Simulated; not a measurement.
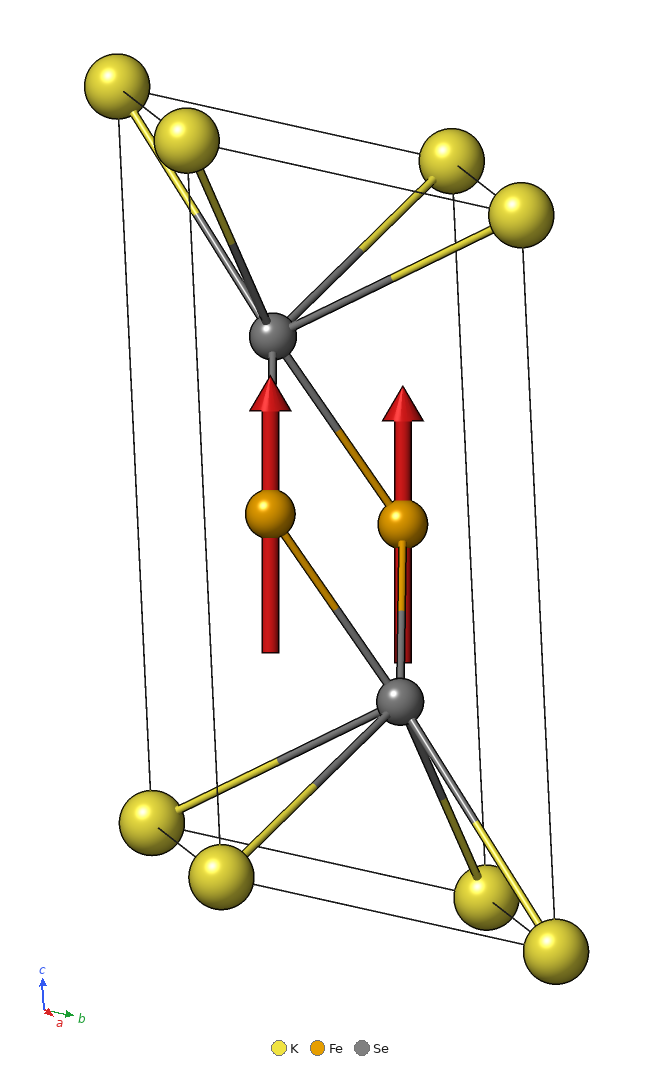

Structure drawing (ball-and-stick), viewed slightly off an axis. The cell (the run's own, in a reduced setting) is drawn as a box. Arrows are the site magnetic moments above 0.25 μB (those induced on non-metal atoms are left out); longer means larger, and red and blue are up and down (without spin-orbit coupling the axis itself is arbitrary).

This is the state reached for KFe₂Se₂. The numbers come from DFT PBE+D3(BJ), scalar-relativistic, plane waves, PAW, using an energy cutoff of 420 eV, k-points about 0.17 Å⁻¹ apart, Gaussian smearing of 0.1 eV, collinear spins.

### Read the magnetic state from the picture.

Ferromagnetic (within this cell). Site moments: 2 Fe +2.8 μB. The net spin moment of the whole cell is 5.9 μB, including what lies between the atoms and on sites without an arrow.

Source of the structure: a structure listed in the Materials Project. Relaxation method: DFT PBE+D3(BJ), scalar-relativistic, plane waves, PAW.

The PBE+D3(BJ) cell relaxation behind this (5 atoms in its input) took 5.7 min of wall time on one thread (processor not recorded). The program was a development build.
